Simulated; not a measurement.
# FeH₂O₂: what the fields show

Input file:

```
crystal:
  lattice:
    - [3.2433433422, 0.0, 0.0]
    - [-1.6216716711, 2.8088177275, 0.0]
    - [0.0, 0.0, 4.4856041235]
  atoms:
    - { symbol: Fe, position: [0.0, 0.0, 0.0], spin: 3.0 }
    - { symbol: O, position: [0.6666666667, 0.3333333333, 0.22768344] }
    - { symbol: O, position: [0.3333333333, 0.6666666667, 0.77231656] }
    - { symbol: H, position: [0.6666666667, 0.3333333333, 0.44314315] }
    - { symbol: H, position: [0.3333333333, 0.6666666667, 0.55685685] }
hamiltonian:
  xc: pbe
  pseudopotentials: { kind: paw }
magnetization:
  spin_polarized: true
kpoints:
  mp_grid: { grid: [9, 9, 6] }
scf:
  occupations: { method: fermi_dirac, width: 0.05 }
output:
  forces: true
  stress: true
  eigenvalues: true
  write_density: true
  write_potential: true
  elf: true
  volumetric_format: npy
```

Run with:

```sh
dft run input.yaml --threads 2 --pin off --max-ram 5120MiB --backend cpu --events-out ev --progress --plain --runs-dir out
```

Below, planes, directions and counts refer to the conventional cell (a = 3.24 Å, b = 3.24 Å, c = 4.49 Å, α = 90.00°, β = 90.00°, γ = 120.00°).

Space group P-3m1; a structure from a database of computed crystals, not necessarily the ambient phase; computed pressure about 4 GPa in this cell; spin-polarised.

All numbers below come from an electronic-structure code, Kohn-Sham DFT of a periodic cell, PBE, built-in PAW.

In a PAW calculation such maps are meaningful between the atoms, not at the nuclei.

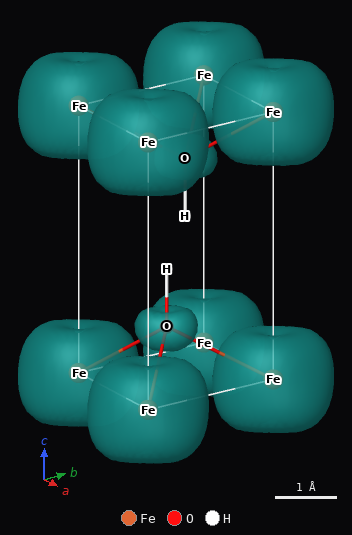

Figure 1. Isosurface of the spin density at +0.1 e/Å³ (teal), seen slightly off an axis. Sticks mark near contacts.

### Which atoms carry the moments, and with what signs?

The spin density sits on Fe: +3.4 μB in one cell of 5 atoms, with smaller moments on O (up to +0.06 μB): parallel moments, as they must be, since the calculation's own cell holds one magnetic site. The cell of the calculation (5 atoms) carries 4.0 μB of net spin moment.

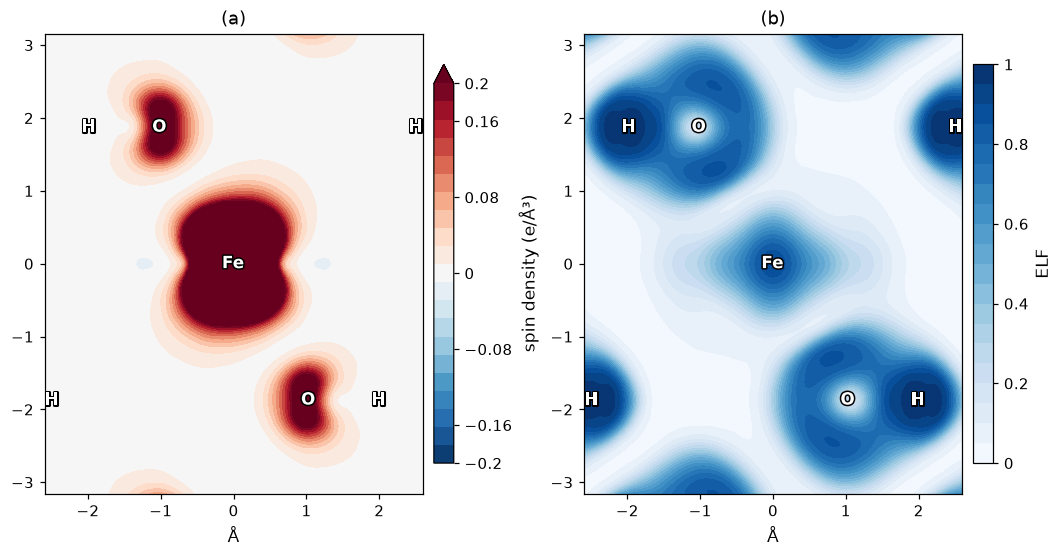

Figure 2. (a) magnetisation density (up minus down); (b) ELF on the (110) plane of the conventional cell.

### Read the bonding off the picture.

The plane passes through Fe, O and H nuclei. O–H (0.97 Å): the ELF climbs to about 1 towards the hydrogen, as it does in any bond to H: an ordinary covalent bond to hydrogen. Fe–O (2.13 Å): the ELF peaks at about 0.85 in the valence shell of O, 0.6 Å from its nucleus, and is about 0.15 at the midpoint (no shared electron pair shows on this line). The features right at Fe lie inside the PAW spheres, where the map follows smoothed inner orbitals and isn't to be read closely.

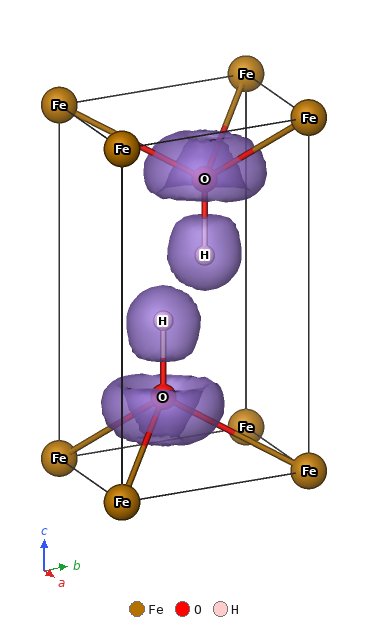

Figure 3. Isosurface of the ELF at 0.8 (purple), seen slightly off an axis. Core shells and regions of very low density are left out. Sticks mark near contacts.

### Describe the localisation domains.

The ELF exceeds this value in two regions around hydrogen nuclei and two regions wrapped around O (the valence shell of each), counted in one cell of 5 atoms. Any copies at cell faces, edges or corners count once.

### Does the calculation make it a metal, or give it a gap?

It is gapped, with a Kohn–Sham gap of 0.33 eV on the k-point mesh (the band edges may lie off the mesh, which would make the gap smaller).

The PBE single point behind this (5 atoms in its input) needed 4.8 s of wall time on 2 threads of AMD EPYC 7B13 (Zen 3), with a peak memory of 0.45 GiB. The host was shared, so the time is rough. The program was a development build.
